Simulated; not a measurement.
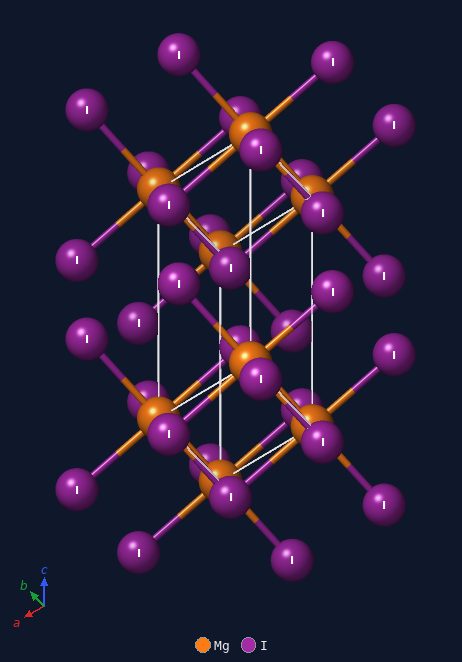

Ball-and-stick drawing of the structure, looking from a general direction. One simulation cell is framed, with atoms on its boundary repeated. Atoms of adjacent cells appear where they bond to atoms in the box.

The calculation's input:
```yaml
crystal:
  lattice:
    - [4.1566377696, 0.0, 0.0]
    - [-2.0783188848, 3.5997539028, 0.0]
    - [0.0, 0.0, 6.875611906]
  atoms:
    - { symbol: Mg, position: [0.0, 0.0, 0.0] }
    - { symbol: I, position: [0.3333333333, 0.6666666667, 0.2425739828] }
    - { symbol: I, position: [0.6666666667, 0.3333333333, 0.7574260172] }
kpoints:
  mp_grid: { grid: [6, 6, 4] }
hamiltonian:
  xc: hse06
scf:
  occupations: { method: fixed }
gw:
  n_empty_bands: 564
  ecut_chi: 180
  qp_bands: [v2, c2]
  qp_kpoints: band_edges
  screening: { model: contour_deformation }
```

The numbers come from an electronic-structure code, G0W0 on HSE06, plane waves, PAW, using plane waves to 420 eV, 6×6×4 k-mesh, no spin polarisation.

### What is the electronic character?

An insulator with a GW gap of 5.69 eV on the k-mesh; by the Kohn–Sham levels that the GW step starts from, with a gap of 4.48 eV, indirect; the smallest direct gap is 4.73 eV.

Its origin is a structure as deposited in the Crystallography Open Database. Earlier steps of the study may have refined or changed the cell and positions. It went into a calculation with the program.

Timing: the run behind this (3 atoms in its input) took 4.8 min (wall time) on one NVIDIA H100 GPU, with 2 threads of AMD EPYC 7R13 (Zen 3). The host was shared with other jobs. The program was a development build.
